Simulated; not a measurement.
A series of calculations on Ru

**1. Scan**

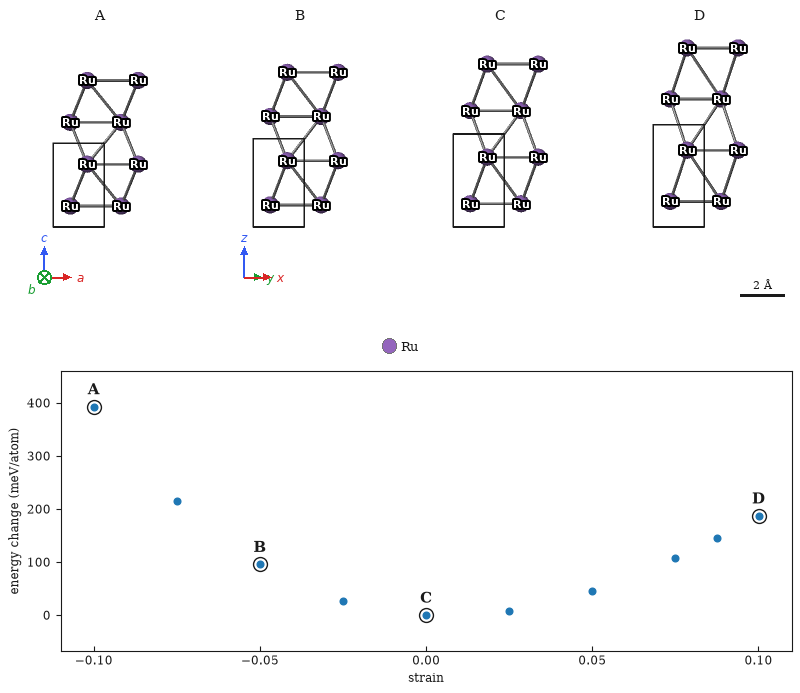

Energy scan for crystalline Ru (P6_3/mmc), in which the cell is strained along z alone, with the atoms kept at their fractional coordinates. x, y and z are the Cartesian axes of the input. The lettered frames are marked on the plot. A ball-and-stick model of the cell of the calculation, repeated 2 × 3 × 2 with one cell outlined, seen along the b axis.

Theory: DFT PBE, scalar-relativistic, plane waves, PAW. (plane-wave cutoff 420 eV; k-point mesh 24 × 24 × 12; occupations gaussian; smearing width 0.15 eV; no spin polarisation). Energies (free energies at the smearing named) are counted from the cell as listed in its source, which wasn't relaxed.

### What does the scan show?

Of the computed points the lowest is at the strain 0.00, 0 meV/atom. At the ends of the scan the energy is 393 meV/atom (−0.10) and 187 meV/atom (0.10). The unrelaxed reference is under a pressure of 4.5 GPa, which tilts the curve. The distortion keeps the space group P6_3/mmc. At the strain −0.10 the cell of the drawing goes c 4.282 → 3.854 Å.

The computed points:

| strain | energy change (meV/atom) |
| --- | --- |
| −0.1000 | 393 |
| −0.0750 | 215 |
| −0.0500 | 96 |
| −0.0250 | 27 |
| 0.0000 | 0 |
| 0.0250 | 9 |
| 0.0500 | 47 |
| 0.0750 | 108 |
| 0.0875 | 145 |
| 0.1000 | 187 |

**2. Scan**

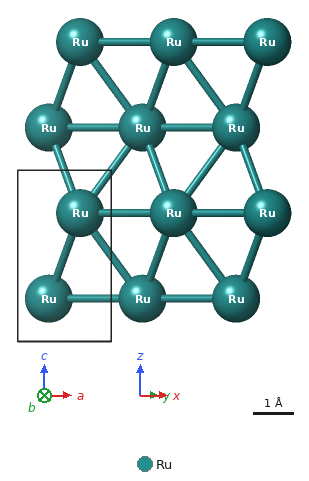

Solid Ru (P6_3/mmc): the cell is strained equally along x and y and separately along z, with the atoms kept at their fractional coordinates. x, y and z are the Cartesian axes of the input. The picture shows the reference cell. A ball-and-stick model of the cell of the calculation, repeated 3 × 3 × 2 with one cell outlined, seen along the b axis.

All numbers below come from DFT PBEsol, scalar-relativistic, plane waves, PAW. Set-up: plane-wave cutoff 420 eV; k-point mesh 24 × 24 × 12; occupations gaussian; smearing width 0.15 eV; no spin polarisation. Energies (free energies at the smearing named) are counted from the cell as listed in its source, which wasn't relaxed.

The input:
```yaml
crystal:
  lattice:
    - [2.7057993342, 0.0, 0.0]
    - [-1.3528996671, 2.343290961, 0.0]
    - [0.0, 0.0, 4.2819]
  atoms:
    - { symbol: Ru, position: [0.3333333333, 0.6666666667, 0.25] }
    - { symbol: Ru, position: [0.6666666667, 0.3333333333, 0.75] }
basis:
  ecutwfc: 420
kpoints:
  mp_grid: { grid: [24, 24, 12] }
hamiltonian:
  xc: pbesol
scf:
  occupations: { method: gaussian, width: 0.15 }
output:
  forces: true
  stress: true
  eigenvalues: true
```

Command:
```bash
dft run input.yaml --threads 1 --pin off --max-ram 2560MiB --backend cpu --events-out ev --progress --plain --runs-dir out
```

### Predict the energy profile on a grid with rows −0.080, −0.040, 0.000, 0.040, 0.080 and columns −0.080, −0.040, 0.000, 0.040, 0.080 (strain along x and y; strain along z).

Rows: strain along x and y; columns: strain along z; values in meV/atom.

```csv
,−0.080,−0.040,0.000,0.040,0.080
−0.080,950,636,481,444,487
−0.040,386,166,82,100,191
0.000,164,23,0,64,191
0.040,171,101,129,232,387
0.080,326,321,394,527,705
```

In pairs of (strain along x and y; strain along z): the lowest computed point lies at (0.000, 0.000) (0 meV/atom), the highest at (−0.080, −0.080) (950 meV/atom). The valley is tilted: raising the in-plane strain is made harder by raising the strain along z. Over the ranges scanned the energy rises more along the first axis, the in-plane strain. The pressure runs from −46.8 GPa at (0.080, 0.080) to 138.0 GPa at (−0.080, −0.080).

As a map, interpolated between the computed points (dots):

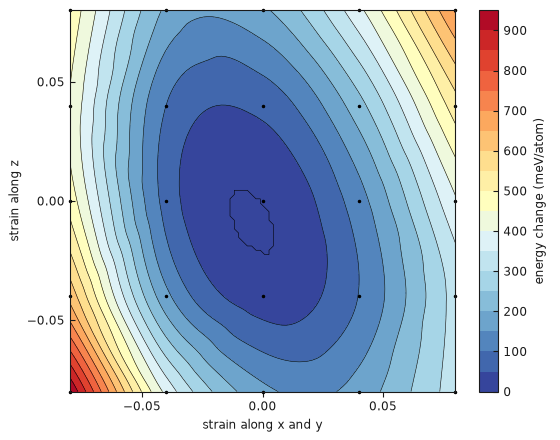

**3. Energy map**

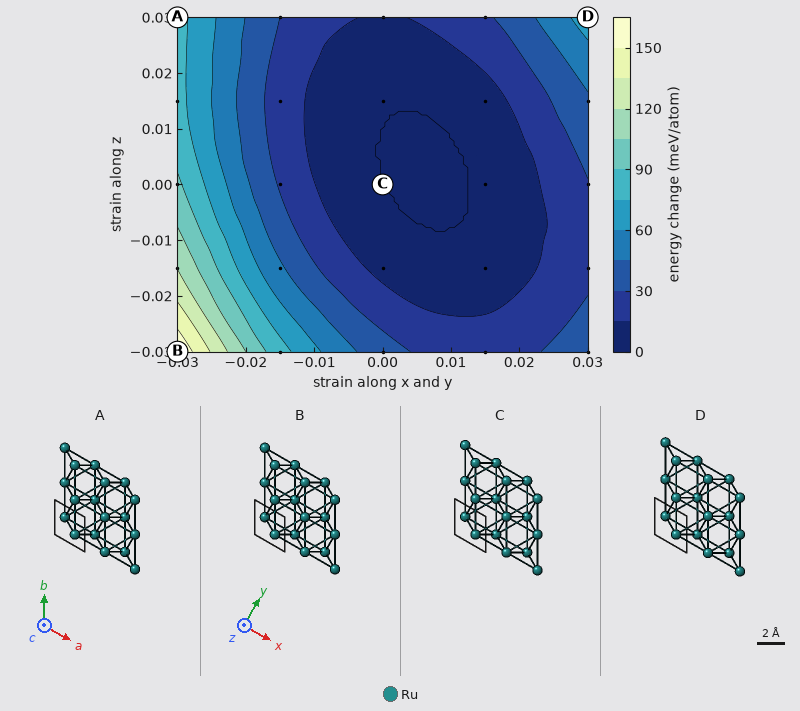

A crystal of Ru (P6_3/mmc): the cell is strained equally along x and y and separately along z, with the atoms kept at their fractional coordinates. x, y and z are the Cartesian axes of the input. The map is interpolated between the computed points (dots). The lettered frames are marked on it. The picture is a ball-and-stick view of the cell of the calculation, repeated 3 × 3 × 2 with one cell outlined, seen along the c axis.

All numbers below come from DFT PBE, scalar-relativistic, plane waves, PAW. Set-up: plane-wave cutoff 420 eV; k-point mesh 24 × 24 × 12; occupations gaussian; smearing width 0.15 eV; no spin polarisation. Energies (free energies at the smearing named) are counted from the cell as listed in its source, which wasn't relaxed.

Q: Where is the lowest point of the map, and what else does it tell?

A: In pairs of (strain along x and y; strain along z): the lowest computed point lies at (0.000, 0.000) (0.0 meV/atom), the highest at (−0.030, −0.030) (162.2 meV/atom). The valley is tilted: raising the in-plane strain is made harder by raising the strain along z. Over the ranges scanned the energy rises more along the first axis, the in-plane strain. The pressure runs from −19.4 GPa at (0.030, 0.030) to 42.5 GPa at (−0.030, −0.030). The frames lie at A (−0.030, 0.030): 80.1 meV/atom, B (−0.030, −0.030): 162.2 meV/atom, C (0.000, 0.000): 0.0 meV/atom, D (0.030, 0.030): 66.8 meV/atom.

Wall-clock times with 2 atoms in the input, where recorded: PBEsol single point (25 runs), 5.4 to 10 s each; PBE single point (32 runs), 8.3 to 14 s each. They ran on one thread of various Arm Neoverse and Intel Xeon processors. This isn't a like-for-like benchmark. The hosts were shared, so the times are rough. The program was a development build.
